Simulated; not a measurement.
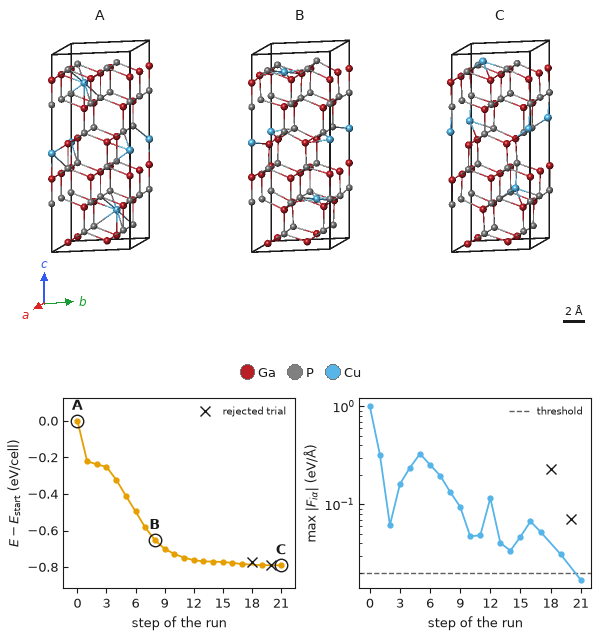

Frames of a relaxation of a defect cell of composition Ga8CuP8 (cell charge +1), marked on the history of the run. The picture is a ball-and-stick view of the conventional cell (3 times the calculation's cell) (origin shifted), seen slightly off an axis. Lengths and directions refer to the drawn axes.

Case: Cu interstitial, charge +1, atoms relaxed.

The calculation used DFT PBE, scalar-relativistic, plane waves, PAW.

Input
```yaml
crystal:
  lattice:
    - [0.0, 5.5051169748, -5.5051169748]
    - [5.5051169748, 5.5051169748, 0.0]
    - [5.5051169748, 0.0, -5.5051169748]
  atoms:
    - { symbol: Ga, position: [0.5, 0.5, 0.0] }
    - { symbol: Ga, position: [0.5, 0.0, 0.0] }
    - { symbol: Ga, position: [1.0, 0.5, 0.0] }
    - { symbol: Ga, position: [1.0, 0.0, 0.0] }
    - { symbol: Ga, position: [0.5, 0.5, 0.5] }
    - { symbol: Ga, position: [0.5, 0.0, 0.5] }
    - { symbol: Ga, position: [1.0, 0.5, 0.5] }
    - { symbol: Ga, position: [1.0, 0.0, 0.5] }
    - { symbol: P, position: [0.375, 0.375, 0.375] }
    - { symbol: P, position: [0.375, 0.875, 0.375] }
    - { symbol: P, position: [0.875, 0.375, 0.375] }
    - { symbol: P, position: [0.875, 0.875, 0.375] }
    - { symbol: P, position: [0.375, 0.375, 0.875] }
    - { symbol: P, position: [0.375, 0.875, 0.875] }
    - { symbol: P, position: [0.875, 0.375, 0.875] }
    - { symbol: P, position: [0.875, 0.875, 0.875] }
    - { symbol: Cu, position: [0.625224756, 0.1131686609, 0.6332030769] }
total_charge: 1
basis:
  ecutwfc: 420
  xc_grid: 2
kpoints:
  mp_grid: { grid: [2, 2, 2], shift: [0.0, 0.0, 0.0] }
hamiltonian:
  xc: pbe
scf:
  occupations: { method: gaussian, width: 0.02 }
output:
  forces: true
  stress: false
  eigenvalues: true
  write_density: true
  write_potential: true
  elf: true
  volumetric_format: npy
relax:
  adjacent_minimum: "off"
  f_tol: 0.02
  max_steps: 60
```

Launched with:
```bash
dft run input.yaml --threads 4 --pin off --max-ram 8192MiB --backend cpu --events-out ev --progress --plain --runs-dir out
```

**Describe the path.**

Cu17 moves most: 2.11 Å along +c. Largest moves by element: Cu 2.11 Å, Ga 0.25 Å, P 0.23 Å. The lattice vectors keep their values. Among the contacts that change: P15–Cu17 4.692 → 2.419 Å, Ga5–Cu17 2.459 → 4.671 Å, P13–Cu17 2.774 → 4.603 Å, P9–Cu17 2.800 → 4.425 Å. New near contacts form: P15–Cu17 (4.69 → 2.42 Å). Near contacts open: Ga5–Cu17 (2.46 → 4.67 Å), P13–Cu17 (2.77 → 4.60 Å). Bond angles that change, for instance: Ga7–P12–Cu17 123.6° → 68.6°, P10–Ga6–Cu17 178.1° → 123.6°, Ga4–P12–Cu17 126.9° → 179.7°. Over 19 accepted moves (21 points after the start) the energy falls by 0.791 eV per cell of the calculation. The largest force component goes from 1 to 0.017 eV/Å. The line search rejected the trial steps at points 18, 20 of the run, counted from 0. From step 0 to 8: Cu17 moves most (1.04 Å), energy −0.653 eV per cell of the calculation. From step 8 to 21: Cu17 moves most (1.07 Å), energy −0.138 eV per cell of the calculation.

```csv
step,"E − E(0), meV/atom","largest force component, eV/Å",note
0,0.00,1.0009,
1,-12.96,0.3229,
2,-14.03,0.0616,
3,-14.77,0.1613,
4,-18.93,0.2382,
5,-24.11,0.3288,
6,-29.16,0.2533,
7,-34.32,0.1971,
8,-38.38,0.1342,
9,-41.19,0.0944,
10,-42.83,0.0474,
11,-44.03,0.0484,
12,-44.83,0.1162,
13,-45.23,0.0404,
14,-45.30,0.0338,
15,-45.43,0.0468,
16,-45.71,0.0672,
17,-46.11,0.0526,
18,-45.55,0.2283,rejected
19,-46.45,0.0310,
20,-46.42,0.0717,rejected
21,-46.51,0.0170,
```

Limits of the set-up: the periodic images lie only 7.8 Å apart, so the values are limited by the cell's size; the cell is charged, on a uniform background, and energies carry no finite-size correction.

A run of the PBE relaxation behind this (17 atoms in its input) needed 2.3 min of wall time on 4 threads of Arm Neoverse V1, with a peak memory of 1.2 GiB. The host was shared with other jobs. The program was a development build.
